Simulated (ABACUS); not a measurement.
# Run report: FeO, fields calculation (part 1 of 3)

The run: fields calculation of FeO (2 atoms in the cell). Method and program: Kohn-Sham DFT of a periodic cell, RPBE with D3, spin-orbit coupling, PseudoDojo NC FR 0.4 PBE standard (ABACUS 3.10.1).

The structure derives from an entry of the Crystallography Open Database. The run did not end well.

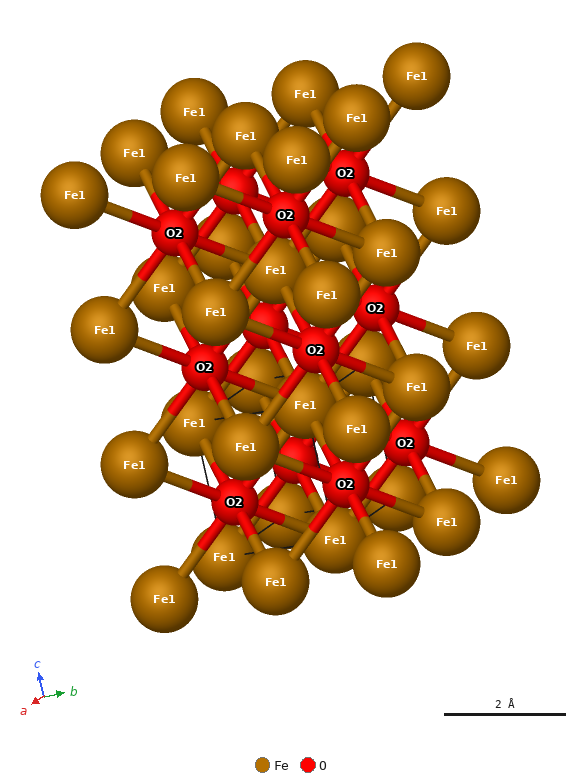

Fig. 1: The structure (ball-and-stick view of the reduced cell, repeated 2 × 2 × 3, seen slightly off an axis; atoms are numbered from 1 in the order of the input). Near neighbours in the crystal (not all of them lie inside the picture): Fe has 6 O at 2.16 Å; O has 6 Fe at 2.16 Å.

Input
```
INPUT_PARAMETERS
suffix              FeO
calculation         scf
basis_type          pw
pseudo_dir          ./
symmetry            0
dft_functional      GGA_X_RPBE+GGA_C_PBE
ecutwfc             90
pseudo_rcut         10
nspin               4
nbands              30
ks_solver           dav
smearing_method     mp
smearing_sigma      0.00734986
scf_thr             1e-08
scf_nmax            100
mixing_type         broyden
mixing_beta         0.4
cal_force           1
cal_stress          1
noncolin            0
lspinorb            1
vdw_method          d3_0
out_chg             1
out_pot             2
out_elf             0
kpar                4
```

File STRU
```
ATOMIC_SPECIES
Fe 55.8450 Fe.upf
O 15.9990 O.upf

LATTICE_CONSTANT
1.8897261246

LATTICE_VECTORS
1.5188209023 0.8768916568 2.5195772846
-1.5188209023 0.8768916568 2.5195772846
0.0000000000 -1.7537833136 2.5195772846

ATOMIC_POSITIONS
Cartesian

Fe
0.0
1
0.0000000000 0.0000000000 0.0000000000 1 1 1

O
0.0
1
0.0000000000 0.0000000000 3.7793659269 1 1 1
```

File KPT
```
K_POINTS
0
Gamma
6 6 6 0 0 0
```

Machine: 4 threads of Intel Xeon (Sapphire Rapids), 192 GiB of memory available, shared host.

Launch command:
```bash
OMP_NUM_THREADS=1 mpirun -np 4 abacus > log
```

Log
```
ABACUS v3.10.1

               Atomic-orbital Based Ab-initio Computation at UStc

 ------------------------------------------------------------------------------------

 READING GENERAL INFORMATION
                           global_out_dir = OUT.FeO/
                           global_in_card = INPUT
                               pseudo_dir = ./
                              orbital_dir =
                                    DSIZE = 4
                                    GSIZE = 1

 READING UNITCELL INFORMATION
                                    ntype = 2
                  lattice constant (Bohr) = 1.88973
              lattice constant (Angstrom) = 1

 READING ATOM TYPE 1
                               atom label = Fe
                      L=0, number of zeta = 1
                      L=1, number of zeta = 1
                      L=2, number of zeta = 1
             number of atom for this type = 1
               magnetization of element 1 = [ 0, 0, 0 ]

 READING ATOM TYPE 2
                               atom label = O
                      L=0, number of zeta = 1
                      L=1, number of zeta = 1
                      L=2, number of zeta = 1
             number of atom for this type = 1
               magnetization of element 2 = [ 0, 0, 0 ]

                        TOTAL ATOM NUMBER = 2
CARTESIAN COORDINATES ( UNIT =       1.889726124600 Bohr ).
    atom                   x                   y                   z     mag                  vx                  vy                  vz
tauc_Fe1            0.0000000000        0.0000000000        0.0000000000  0.0000        0.0000000000        0.0000000000        0.0000000000
tauc_O1            0.0000000000        0.0000000000        3.7793659269  0.0000        0.0000000000        0.0000000000        0.0000000000

                          Volume (Bohr^3) = 135.871
                             Volume (A^3) = 20.134

 Lattice vectors: (Cartesian coordinate: in unit of a_0)
             +1.51882           +0.876892            +2.51958
             -1.51882           +0.876892            +2.51958
                   +0            -1.75378            +2.51958
 Reciprocal vectors: (Cartesian coordinate: in unit of 2 pi/a_0)
            +0.329203           +0.190065           +0.132297
            -0.329203           +0.190065           +0.132297
                   +0           -0.380131           +0.132297
 The esolver type has been set to : ksdft_pw

                PAO radial cut off (Bohr) = 10

 Read in pseudopotential file is Fe.upf
                     pseudopotential type = NC
          exchange-correlation functional = PBE
                 nonlocal core correction = 1
                        valence electrons = 16
                                     lmax = 2
                           number of zeta = 6
                     number of projectors = 10
                           L of projector = 0
                           L of projector = 0
                           L of projector = 1
                           L of projector = 1
                           L of projector = 1
                           L of projector = 1
                           L of projector = 2
                           L of projector = 2
                           L of projector = 2
                           L of projector = 2
 XC functional updated to : GGA_X_RPBE+GGA_C_PBE
          exchange-correlation functional = GGA_X_RPBE+GGA_C_PBE
                PAO radial cut off (Bohr) = 10

 Read in pseudopotential file is O.upf
                     pseudopotential type = NC
          exchange-correlation functional = PBE
                 nonlocal core correction = 1
                        valence electrons = 6
                                     lmax = 2
                           number of zeta = 3
                     number of projectors = 8
                           L of projector = 0
                           L of projector = 0
                           L of projector = 1
                           L of projector = 1
                           L of projector = 1
                           L of projector = 1
                           L of projector = 2
                           L of projector = 2
 XC functional updated to : GGA_X_RPBE+GGA_C_PBE
          exchange-correlation functional = GGA_X_RPBE+GGA_C_PBE
     initial pseudo atomic orbital number = 28

 SETUP THE ELECTRONS NUMBER
            electron number of element Fe = 16
      total electron number of element Fe = 16
             electron number of element O = 6
       total electron number of element O = 6
            AUTOSET number of electrons:  = 22
                           occupied bands = 22
                                   NBANDS = 30
                                   NLOCAL = 36

%%%%%%%%%%%%%%%%%%%%%%%%%%%%%%%%%%%%%%%%%%%%%%%%%%%%%%%%%%%%%%%%%%%%%%%%%%%%%%%%%%%%%%%%%%%%%%%%%%%%%%%%%%
 Warning: the number of valence electrons in pseudopotential > 8 for Fe: [Ar] 3d6 4s2
 Pseudopotentials with additional electrons can yield (more) accurate outcomes, but may be less efficient.
 If you're confident that your chosen pseudopotential is appropriate, you can safely ignore this warning.
%%%%%%%%%%%%%%%%%%%%%%%%%%%%%%%%%%%%%%%%%%%%%%%%%%%%%%%%%%%%%%%%%%%%%%%%%%%%%%%%%%%%%%%%%%%%%%%%%%%%%%%%%%

 SETUP THE PLANE WAVE BASIS
 energy cutoff for charge/potential (unit:Ry) = 360
            fft grid for charge/potential = [ 36, 36, 36 ]
                        fft grid division = [ 1, 1, 1 ]
        big fft grid for charge/potential = [ 36, 36, 36 ]
                                     nbxx = 46656
                                     nrxx = 46656

 SETUP PLANE WAVES FOR CHARGE/POTENTIAL
                    number of plane waves = 15695
                         number of sticks = 831

 PARALLEL PW FOR CHARGE/POTENTIAL
     PROC   COLUMNS(POT)             PW
        1            831          15695
 --------------- sum -------------------
        1            831          15695
                            number of |g| = 1197
                                  max |g| = 32.5123
                                  min |g| = 0

----------- Double Check Mixing Parameters Begin ------------
mixing_type: broyden
mixing_beta: 0.4
mixing_gg0: 1
mixing_gg0_min: 0.1
mixing_beta_mag: 1.6
mixing_gg0_mag: 0
mixing_ndim: 8
----------- Double Check Mixing Parameters End ------------

 SETUP K-POINTS
                                    nspin = 4
                   Input type of k points = Monkhorst-Pack(Gamma)
                                   nkstot = 216
K-POINTS DIRECT COORDINATES
 KPOINTS    DIRECT_X    DIRECT_Y    DIRECT_Z  WEIGHT
       1  0.00000000  0.00000000  0.00000000  0.0046
       2  0.16666667  0.00000000  0.00000000  0.0046
       3  0.33333333  0.00000000  0.00000000  0.0046
       4  0.50000000  0.00000000  0.00000000  0.0046
       5  0.66666667  0.00000000  0.00000000  0.0046
       6  0.83333333  0.00000000  0.00000000  0.0046
       7  0.00000000  0.16666667  0.00000000  0.0046
       8  0.16666667  0.16666667  0.00000000  0.0046
       9  0.33333333  0.16666667  0.00000000  0.0046
      10  0.50000000  0.16666667  0.00000000  0.0046
      11  0.66666667  0.16666667  0.00000000  0.0046
      12  0.83333333  0.16666667  0.00000000  0.0046
      13  0.00000000  0.33333333  0.00000000  0.0046
      14  0.16666667  0.33333333  0.00000000  0.0046
      15  0.33333333  0.33333333  0.00000000  0.0046
      16  0.50000000  0.33333333  0.00000000  0.0046
      17  0.66666667  0.33333333  0.00000000  0.0046
      18  0.83333333  0.33333333  0.00000000  0.0046
      19  0.00000000  0.50000000  0.00000000  0.0046
      20  0.16666667  0.50000000  0.00000000  0.0046
      21  0.33333333  0.50000000  0.00000000  0.0046
      22  0.50000000  0.50000000  0.00000000  0.0046
      23  0.66666667  0.50000000  0.00000000  0.0046
      24  0.83333333  0.50000000  0.00000000  0.0046
      25  0.00000000  0.66666667  0.00000000  0.0046
      26  0.16666667  0.66666667  0.00000000  0.0046
      27  0.33333333  0.66666667  0.00000000  0.0046
      28  0.50000000  0.66666667  0.00000000  0.0046
      29  0.66666667  0.66666667  0.00000000  0.0046
      30  0.83333333  0.66666667  0.00000000  0.0046
[... 186 further k points ...]

           k-point number in this process = 54
       minimum distributed K point number = 54

[... K-POINTS CARTESIAN COORDINATES: 54 rows ...]

[... K-POINTS DIRECT COORDINATES: 54 rows ...]

 SETUP PLANE WAVES FOR WAVE FUNCTIONS
     energy cutoff for wavefunc (unit:Ry) = 90
              fft grid for wave functions = [ 36, 36, 36 ]
                    number of plane waves = 2801
                         number of sticks = 261

 PARALLEL PW FOR WAVE FUNCTIONS
     PROC   COLUMNS(POT)             PW
        1            261           2801
 --------------- sum -------------------
        1            261           2801

 SETUP NONLOCAL PSEUDOPOTENTIALS IN PLANE WAVE BASIS
 Fe non-local projectors:
 projector 1 L=0
 projector 2 L=0
 projector 3 L=1
 projector 4 L=1
 projector 5 L=1
 projector 6 L=1
 projector 7 L=2
 projector 8 L=2
 projector 9 L=2
 projector 10 L=2
 O non-local projectors:
 projector 1 L=0
 projector 2 L=0
 projector 3 L=1
 projector 4 L=1
 projector 5 L=1
 projector 6 L=1
 projector 7 L=2
 projector 8 L=2
      TOTAL NUMBER OF NONLOCAL PROJECTORS = 58

 Init Non-Local PseudoPotential table :
 Init Non-Local-Pseudopotential done.

                                     npwx = 1978

 Make real space PAO into reciprocal space.
       max mesh points in Pseudopotential = 1001
     dq(describe PAO in reciprocal space) = 0.01
                                    max q = 1143

 number of pseudo atomic orbitals for Fe is 6
WARNING: norm of atomic wavefunction # 6 of atomic type Fe is 0.999904, renormalized

 number of pseudo atomic orbitals for O is 3

 -------------------------------------------
 SELF-CONSISTENT
 -------------------------------------------

DFT-D3 Dispersion correction parameters autoset
----------------------------------
 Parameters  Original   Autoset
----------------------------------
         s6    default     1.0000
         s8    default     0.5140
         a1    default     0.8720
         a2    default     1.0000
----------------------------------
XC functional: GGA_X_RPBE+GGA_C_PBE
                                 init_chg = atomic

 PW ALGORITHM --------------- ION=   1  ELEC=   1--------------------------------

 Notice: Threshold on eigenvalues was too large.
 hsover_error=0.22 > DRHO=0.194888
 Origin diag ethr = 0.01
 New diag ethr = 0.000885855
total magnetism (Bohr mag/cell)	0	0	1.98999e-07
       absolute magnetism (Bohr mag/cell) = 2.98378e-05

 Density error is 0.194031369972
                          Error Threshold = 0.000885854907811
----------------------------------------------------------
     Energy           Rydberg                 eV
----------------------------------------------------------
 E_KohnSham     -283.6737570109      -3859.5794684160
 E_Harris       -282.4934756496      -3843.5209166583
 E_Fermi        0.9769632568         13.2922670290
----------------------------------------------------------

 PW ALGORITHM --------------- ION=   1  ELEC=   2--------------------------------
total magnetism (Bohr mag/cell)	0	0	-4.07920503385e-05
       absolute magnetism (Bohr mag/cell) = 6.37107775566e-05

 Density error is 0.0839155194449
                          Error Threshold = 0.000881960772601
----------------------------------------------------------
     Energy           Rydberg                 eV
----------------------------------------------------------
 E_KohnSham     -283.6867564623      -3859.7563350257
 E_Harris       -281.1801852482      -3825.6526840708
 E_Fermi        0.9788538114         13.3179893435
----------------------------------------------------------

 PW ALGORITHM --------------- ION=   1  ELEC=   3--------------------------------
total magnetism (Bohr mag/cell)	0	0	-0.000216501813771
       absolute magnetism (Bohr mag/cell) = 0.000231590693064

 Density error is 0.0263220472812
                          Error Threshold = 0.000381434179295
----------------------------------------------------------
     Energy           Rydberg                 eV
----------------------------------------------------------
 E_KohnSham     -283.7001819836      -3859.9389986133
 E_Harris       -284.5781835622      -3871.8848229354
 E_Fermi        1.0305369226         14.0211741470
```

The ABACUS run behind this (2 atoms in its input) was stopped at its time limit after 14 min of wall time on 4 MPI ranks of Intel Xeon Platinum 8488C (Sapphire Rapids). The machine was shared, so the time is rough.
